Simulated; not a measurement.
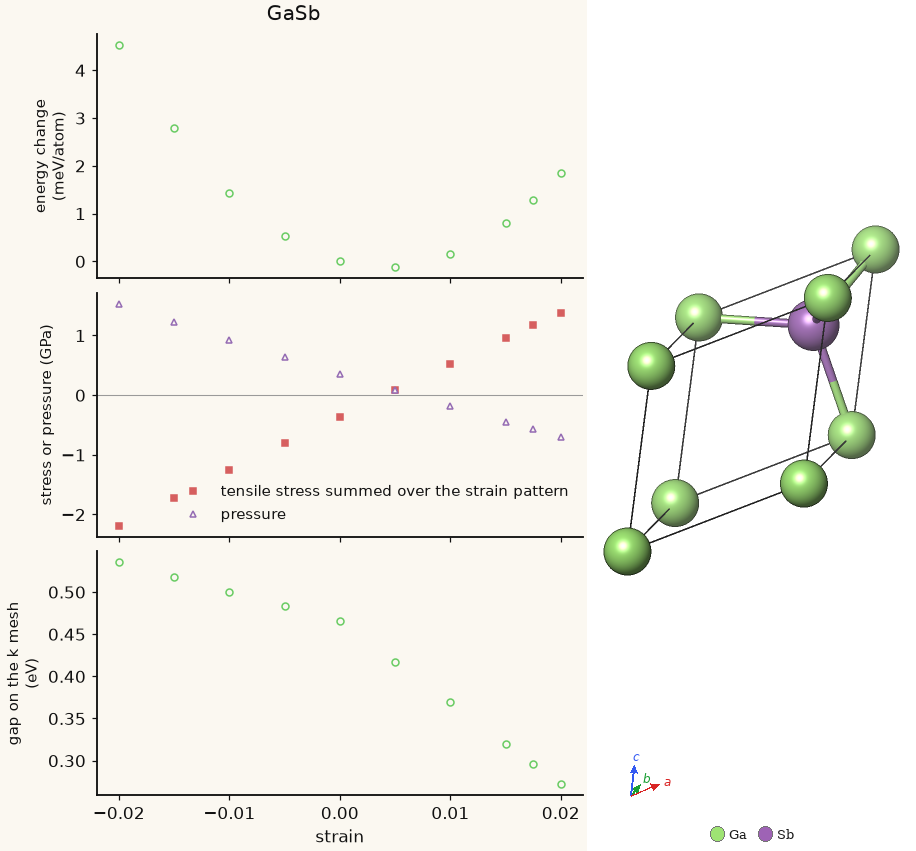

The picture above shows the energy change, tensile stress summed over the strain pattern, pressure and gap on the k mesh against strain for GaSb, space group F-43m (No. 216). The cell is drawn beside the plot.

Structure:
```xyz
2
Lattice="0.0000 3.0590 3.0590 3.0590 0.0000 3.0590 3.0590 3.0590 0.0000" Properties=species:S:1:pos:R:3 pbc="T T T"
Ga    0.0000    0.0000    0.0000
Sb    4.5885    4.5885    4.5885
```

Calculation: homogeneous strain of a crystal along one Voigt pattern with engineering shear, fractional coordinates fixed, by plane-wave density functional theory with PAW datasets, free energies less that of the undisturbed cell, pressure positive in compression; scalar-relativistic. Level: r2SCAN, no spin polarisation.

wave cutoff 500 eV; k mesh 6×6×6; occupations Gaussian; smearing width 0.05 eV; k shift (0, 0, 0) (mesh steps); start as given; strain pattern (0, 1, 0, 0, 0, 0) (xx yy zz yz xz xy with engineering shear).

Question: Where is the energy change lowest, and are there other minima?

Answer: The lowest computed point is at strain 0.0050 (−0.12 meV/atom), in a single well.

Question: How does the tensile stress summed over the strain pattern vary with strain?

Answer: It rises from −2.187 GPa at strain −0.0200 to 1.380 GPa at 0.0200, and changes sign near 0.0040.

Question: Read off the course of the pressure.

Answer: It falls from 1.529 GPa at strain −0.0200 to −0.694 GPa at 0.0200, and changes sign near 0.0066.

Limits of the calculation: coarse k mesh; reference crystal is not relaxed.

Timing: 9 of the runs behind this (r2SCAN single point; inputs of 2 atoms) took 5.2 to 9.1 s of wall time each (median 8.5 s), on one thread of Arm Neoverse V1. Launch command: `dft run input.yaml --threads 1 --pin off --max-ram 2560MiB --backend cpu --events-out ev --progress --plain --runs-dir out`. The hosts were shared, so the times are rough. The program was a development build.
